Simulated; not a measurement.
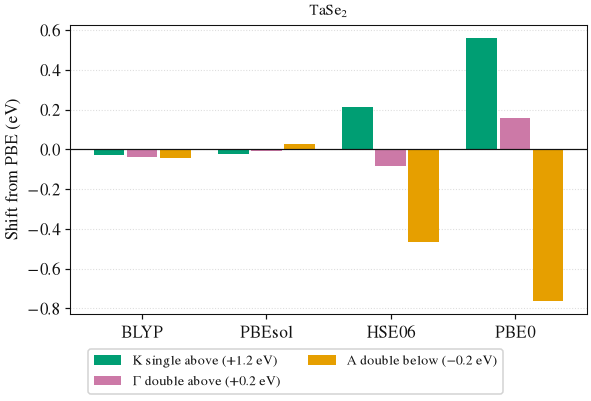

Levels near the Fermi level of CdI2-type TaSe₂, space group P-3m1 (No. 164), 3 atoms in the cell (a = 3.510 Å, c = 6.600 Å (hexagonal axes)), a metal, by five methods on one cell, as shifts from PBE. Each level is counted from the Fermi level of its run and named by k point, degeneracy (spin aside) and side; the legend gives its PBE energy.

> Which method departs most from PBE, and how?

PBE0: it moves K single above by +0.56 eV, Γ double above by +0.15 eV and A double below by −0.76 eV.

```
method  K single above (eV)  Γ double above (eV)  A double below (eV)
  BLYP                 1.21                 0.12                −0.27
   PBE                 1.25                 0.16                −0.22
PBEsol                 1.22                 0.15                −0.19
 HSE06                 1.46                 0.08                −0.69
  PBE0                 1.81                 0.32                −0.98
```

Settings. BLYP: BLYP with D3(BJ) dispersion, built-in PAW, 9×9×4 k mesh, 420 eV cutoff, Fermi-Dirac smearing of 0.05 eV. PBE: built-in PAW, 9×9×4 k mesh, 420 eV cutoff, Gaussian smearing of 0.011 eV. PBEsol: built-in PAW, 9×9×4 k mesh, 420 eV cutoff, Fermi-Dirac smearing of 0.05 eV. HSE06: built-in PAW, 6×6×4 k mesh, 420 eV cutoff, Fermi-Dirac smearing of 0.05 eV. PBE0: built-in PAW, 6×6×4 k mesh, 420 eV cutoff, Fermi-Dirac smearing of 0.05 eV. No run carries moments or holds spin-orbit coupling.

Spin-orbit coupling is left out, which matters for Ta and Se. The cell is a database's computed one. BLYP, PBEsol, HSE06 and PBE0: the PAW data sets were made with another functional. HSE06 and PBE0: the k mesh is thin for exact exchange. PBE0: unscreened exact exchange wrongly thins out the states at the Fermi level of a metal. The meshes or smearings differ, which moves the Fermi levels.

Wall times with 3 atoms in the input: BLYP+D3(BJ) single point, 2.5 s on 2 threads; PBEsol band structure, 4.7 s on 2 threads; PBE single point, 6.5 s on 2 threads; PBE0 single point, 54 s on one NVIDIA H100 GPU, with 2 threads; HSE06 band structure, 61 s on one NVIDIA H100 GPU, with 2 threads. They ran on 2 threads of various AMD EPYC, Arm Neoverse and Intel Xeon processors, plus one NVIDIA H100 GPU for 2 of the runs. This isn't a like-for-like benchmark. The hosts were shared, so the times are rough. The program was a development build.
